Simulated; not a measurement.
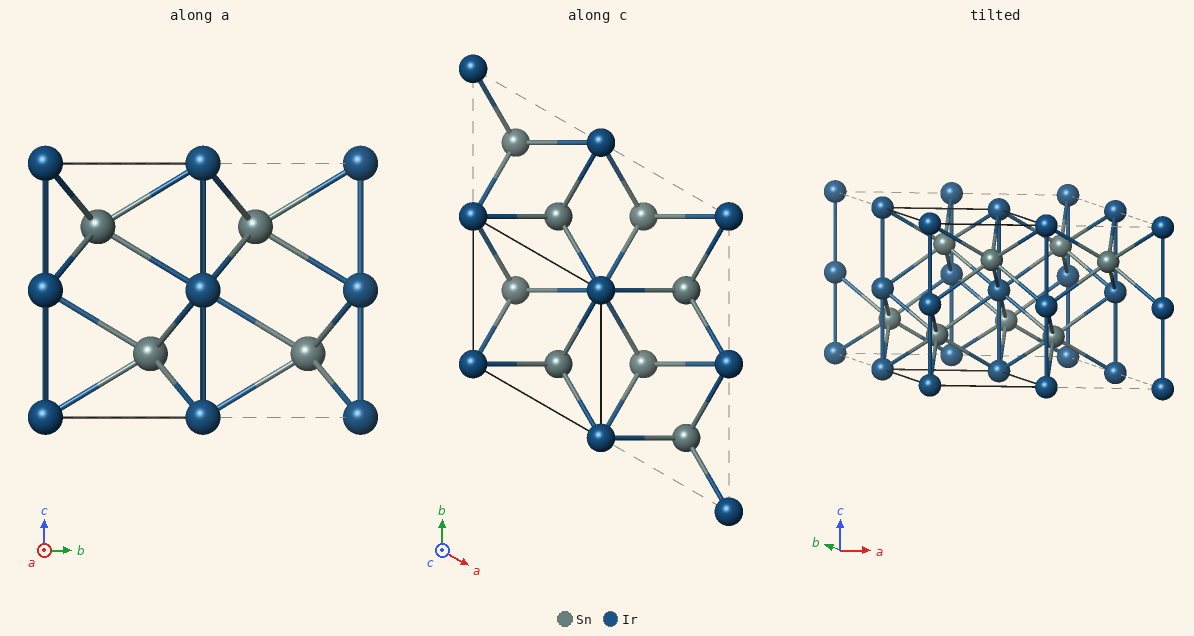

A ball-and-stick rendering, viewed along the a axis, along the c axis and slightly off an axis. The drawing covers 2×2×1 cells, and the solid lines enclose one conventional unit cell.

Give a description of the structure.

The structure is one of SnIr. The symmetry is that of P6_3/mmc (No. 194), on a primitive hexagonal lattice. It belongs to the family called nickel arsenide (NiAs) type. Atoms per cell: 4 (2 Sn, 2 Ir). Sn is linked to six Ir in a distorted trigonal prismatic arrangement. Ir sits among six Sn and two Ir in a distorted cubic arrangement. The bonds build a three-dimensional framework.

The geometry is that of a structure as deposited in the Crystallography Open Database, scaled to 101.2 % of the listed volume, without relaxation. An electronic-structure calculation with the program was run on it.

At this level of theory the cell isn't at rest (compressed, at 6 GPa), so its distances can differ from those at equilibrium, the more so the softer the solid.

The run behind this (4 atoms in its input) took 37 s on one thread (processor not recorded). The program was a development build.
